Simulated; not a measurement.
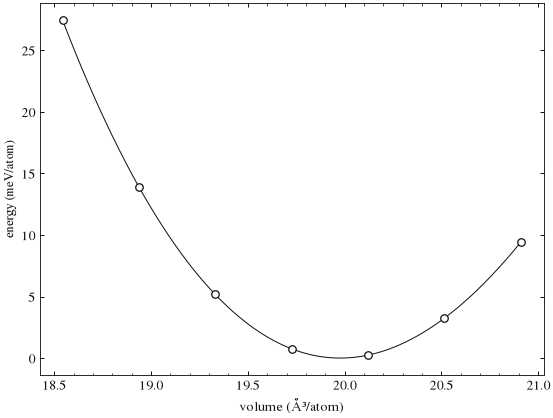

Plotted: energy against volume for ZnS, space group F-43m (No. 216).

Structure:
```
CELL_PARAMETERS angstrom
0.00000 2.70200 2.70200
2.70200 0.00000 2.70200
2.70200 2.70200 0.00000
ATOMIC_POSITIONS crystal
Zn 0.75000 0.75000 0.75000
S 0.00000 0.00000 0.00000
```

Calculation: plane-wave DFT, no spin polarisation; energies at scaled volumes of the given cell, shape and fractions fixed, counted from the fit's minimum, third-order Birch-Murnaghan fit. Level: HSE06.

k mesh 5×5×5; occupations Fermi–Dirac; smearing width 0.05 eV; potentials built-in PAW; wave cutoff 420 eV; density cutoff 1680 eV.

This calculation gives: equilibrium volume 19.98 Å³/atom and bulk modulus 75.0 GPa.

Now the level changes from HSE06 to PBEsol0. What happens?

The equilibrium volume falls from 19.98 to 19.28 Å³/atom (−3.5 %) and the bulk modulus rises from 75.0 to 82.4 GPa (+10 %).

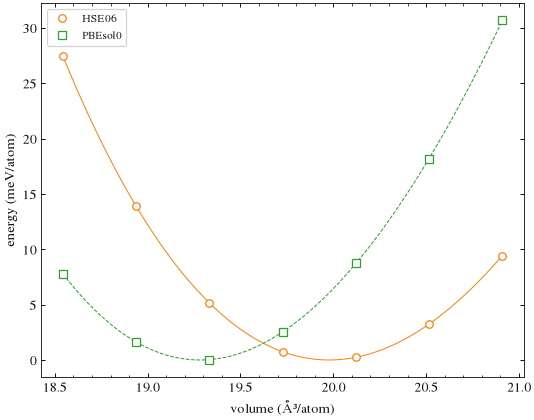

The two results together.

V0 and the bulk modulus come from third-order Birch–Murnaghan fits.

Cost: 16 timed runs behind this (inputs of 2 atoms) needed 13 s to 7.2 min of wall time each (median 57 s), on 2 threads of Intel Xeon Platinum 8488C (Sapphire Rapids) or Intel Xeon at 2.5 GHz (Skylake/Cascade Lake). The hosts were shared, so the times are rough. The program was a development build.
